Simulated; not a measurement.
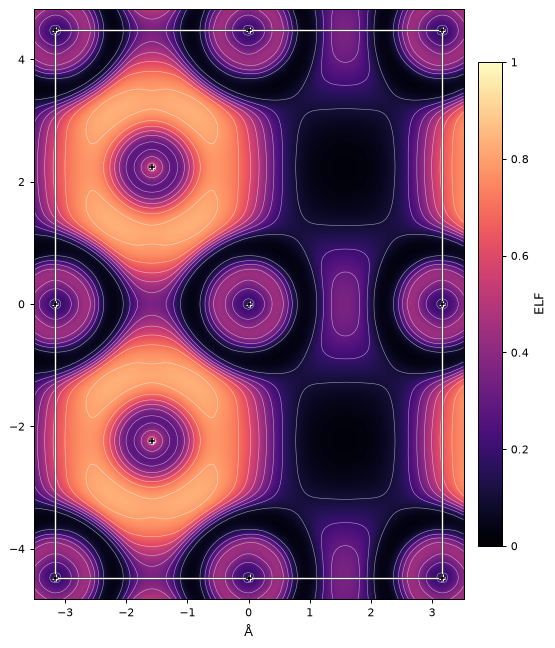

The ELF on a plane through atoms (crosses mark nuclei in the plane).

All numbers below come from DFT PBEsol, scalar-relativistic, plane waves, PAW.

Candidates:
A. Si2Mo, a = 4.57 Å, b = 4.57 Å, c = 6.57 Å, α = 90.00°, β = 90.00°, γ = 120.00°. Space group P6₂22; a cell that goes back to a database of computed crystals (as listed there, or changed since), not necessarily the ambient phase; computed without spin polarisation.
B. Mg2Si, a = 6.33 Å, b = 6.33 Å, c = 6.33 Å, α = 90.00°, β = 90.00°, γ = 90.00°. Space group Fm-3m.
C. LaSnRh, a = 7.41 Å, b = 7.41 Å, c = 4.21 Å, α = 90.00°, β = 90.00°, γ = 120.00°. Space group P-62m; a cell that goes back to a database of computed crystals (as listed there, or changed since), not necessarily the ambient phase; computed without spin polarisation.

### Which system is this?

Candidate B: Mg2Si on the (110) plane of the conventional cell, which holds Mg and Si. Mg–Si (2.74 Å): the ELF peaks at about 0.85 in the valence shell of Si, 1.1 Å from its nucleus, and is about 0.80 at the midpoint.

Run times: 3 timed runs behind this (inputs of 3 to 9 atoms) needed 1.5 s to 2.4 min of wall time each, on 2 to 4 threads of Arm Neoverse V1 or Arm Neoverse V2. The hosts were shared, so the times are rough. The program was a development build.
